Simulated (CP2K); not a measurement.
**HgS: 6 runs along one coordinate**

System: HgS (2 atoms in the cell).
Method: Kohn-Sham DFT of a periodic cell, PBEsol, GTH-PBE with UZH-TZVP basis, no spin polarisation (CP2K 2026.2).

The 6 runs differ only in the geometry, by an even scaling of the cell at fixed fractional positions. The structure derives from an entry of the Crystallography Open Database.

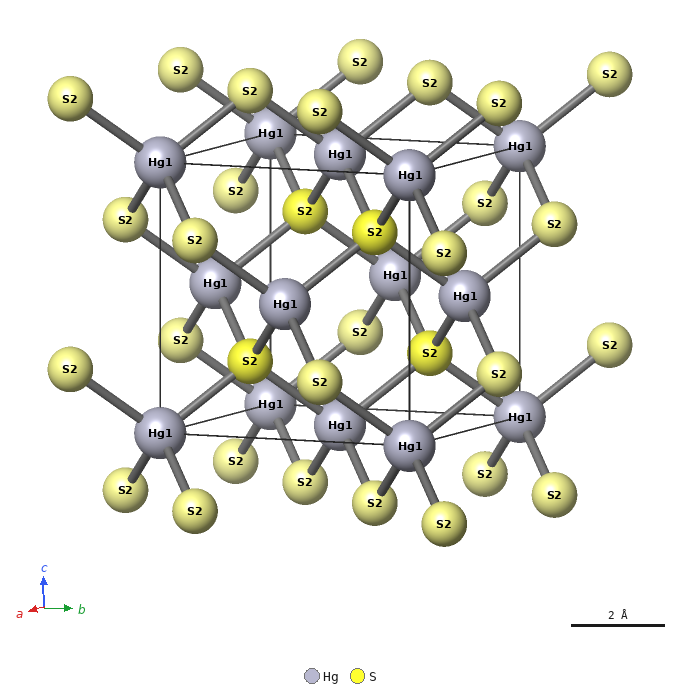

Figure 1. The structure of run 4 (ball-and-stick view of the cell 4 times as large as that of the calculation, set on its symmetry axes, seen slightly off an axis; neighbours outside the cell are drawn fainter; atoms are numbered from 1 in the order of the input).

### Input of run 4
```
&GLOBAL
  PROJECT hgs_eos
  RUN_TYPE ENERGY_FORCE
  PRINT_LEVEL LOW
&END GLOBAL
&FORCE_EVAL
  METHOD QS
  STRESS_TENSOR ANALYTICAL
  &DFT
    BASIS_SET_FILE_NAME BASIS_MOLOPT_UZH
    POTENTIAL_FILE_NAME POTENTIAL_UZH
    WFN_RESTART_FILE_NAME previous-RESTART.kp
    &MGRID
      CUTOFF 450
      REL_CUTOFF 60
      NGRIDS 4
    &END MGRID
    &QS
      METHOD GPW
      EPS_DEFAULT 1.0E-10
    &END QS
    &KPOINTS
      SCHEME MONKHORST-PACK 8 8 8
      GAMMA_CENTERED T
      SYMMETRY T
      SYMMETRY_BACKEND SPGLIB
    &END KPOINTS
    &SCF
      SCF_GUESS RESTART
      EPS_SCF 1.0E-6
      MAX_SCF 100
      ADDED_MOS 10
      CHOLESKY OFF
      EPS_EIGVAL 1.0E-7
      &DIAGONALIZATION ON
        ALGORITHM STANDARD
      &END DIAGONALIZATION
      &MIXING ON
        METHOD BROYDEN_MIXING
        ALPHA 0.4
        BETA 1.5
        NBUFFER 8
      &END MIXING
      &SMEAR ON
        METHOD FERMI_DIRAC
        ELECTRONIC_TEMPERATURE [K] 580.226
      &END SMEAR
    &END SCF
    &XC
      &XC_FUNCTIONAL
        &GGA_X_PBE_SOL
        &END GGA_X_PBE_SOL
        &GGA_C_PBE_SOL
        &END GGA_C_PBE_SOL
      &END XC_FUNCTIONAL
    &END XC
    &PRINT
      &KPOINTS ON
      &END KPOINTS
      &MULLIKEN ON
      &END MULLIKEN
      &MO ON
        ENERGIES T
        OCCUPATION_NUMBERS T
        &EACH
          QS_SCF 0
        &END EACH
        ADD_LAST NUMERIC
      &END MO
    &END PRINT
  &END DFT
  &SUBSYS
    &CELL
      ABC 4.1651800451 4.1651800451 4.1651800451
      ALPHA_BETA_GAMMA 59.9999999998 60.0000000009 60.0000000006
      PERIODIC XYZ
    &END CELL
    &COORD
      SCALED
      Hg  0.0000000000 0.0000000000 0.0000000000
      S   0.7500000000 0.7500000000 0.7500000000
    &END COORD
    &KIND Hg
      BASIS_SET TZVP-MOLOPT-PBE-GTH-q12
      POTENTIAL GTH-PBE-q12
    &END KIND
    &KIND S
      BASIS_SET TZVP-MOLOPT-PBE-GTH-q6
      POTENTIAL GTH-PBE-q6
    &END KIND
    &PRINT
      &ATOMIC_COORDINATES ON
      &END ATOMIC_COORDINATES
      &CELL ON
      &END CELL
    &END PRINT
  &END SUBSYS
  &PRINT
    &FORCES ON
    &END FORCES
    &STRESS_TENSOR ON
    &END STRESS_TENSOR
  &END PRINT
&END FORCE_EVAL
```

Command:
```bash
OMP_NUM_THREADS=1 cp2k.psmp -i hgs_eos.inp -o hgs_eos.out
```

Run 2 has the same physical settings and fractional positions; its lattice vectors (Å) are:
```
   4.081854    0.000000    0.000000
   2.040927    3.534989    0.000000
   2.040927    1.178330    3.332820
```

### Results, with one run withheld

| run | volume per atom (Å³) | free energy per atom, from the lowest run given (meV) | pressure (GPa) |
| --- | --- | --- | --- |
| 1 | 23.544 | 44.84 | 6.95 |
| 2 | 24.045 | ? | ? |
| 3 | 24.546 | 12.76 | 3.45 |
| 4 | 25.548 | 0.23 | 0.67 |
| 5 | 26.049 | 0.00 | −0.50 |
| 6 | 26.550 | 3.22 | −1.54 |

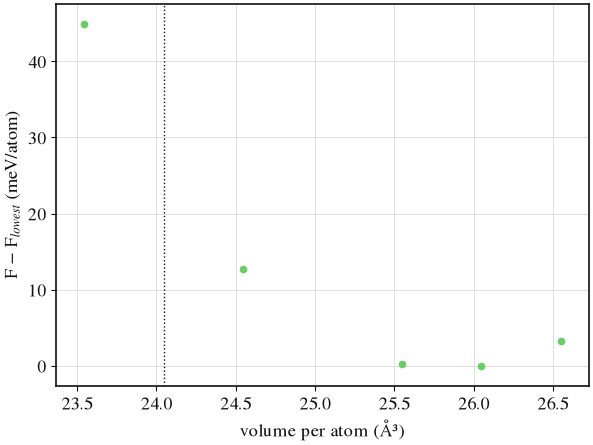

Figure 2. Free energy per atom of the runs given; the dotted line marks run 2.

Fit the runs given and predict run 2.

A cubic polynomial in V^(−2/3) (the Birch–Murnaghan form), fitted to the 5 runs given, misses them by under 0.01 meV per atom. With x = V^(−2/3) − 0.11632 Å⁻², it reads F = 2.5707 + 3130.1 x + 8.4571e+05 x² + 3.3356e+06 x³ (meV per atom). At run 2 it gives 26.07 meV per atom, and the run itself gives 26.06. The slope of the fit gives a pressure −dF/dV of 5.10 GPa there, and the run prints 5.10 GPa. The fit has its minimum at 25.828 Å³ per atom, where V d²F/dV² gives 59.7 GPa: the bulk modulus at this level, since symmetry fixes the shape and the positions.

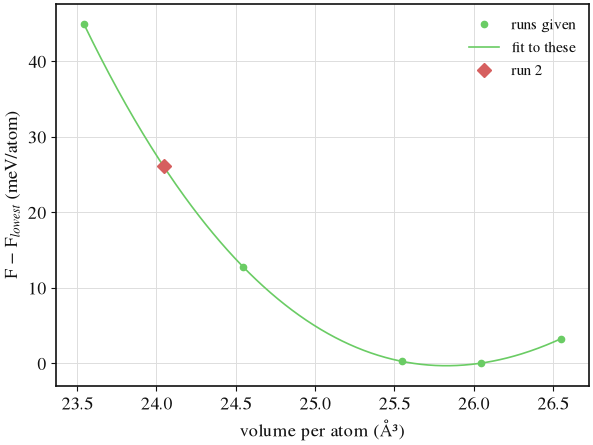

Figure 3. The fit and the withheld run.

### Some lines of the output (run 2)
```
[...]
 CELL| Volume [angstrom^3]:                                            48.090291
 CELL_REF| Volume [angstrom^3]:                                        48.090291
                        Smear method:                                FERMI_DIRAC
  Step     Update method      Time    Convergence         Total energy    Change
  Fermi energy:                                                 0.18261573333283
  Total energy:                                               -51.23435500399734
  Total energy (extrapolated to T->0):                        -51.23434455022508
 MO| E(Fermi):            0.182616 a.u.          4.969227 eV
 MO| Band gap:            0.197727 a.u.          5.380423 eV
 MO| Band gap:            0.206096 a.u.          5.608165 eV
 MO| Band gap:            0.198480 a.u.          5.400925 eV
 MO| Band gap:            0.199830 a.u.          5.437642 eV
 MO| Band gap:            0.212978 a.u.          5.795427 eV
 MO| Band gap:            0.199151 a.u.          5.419162 eV
```

Notes: Spin–orbit coupling is left out, which matters for Hg.

Run times: 6 timed runs behind this (PBEsol single point; inputs of 2 atoms) needed 21 to 24 s of wall time each (median 23 s), on one thread of Intel Xeon 6975P-C (Granite Rapids). The hosts were shared with other jobs.
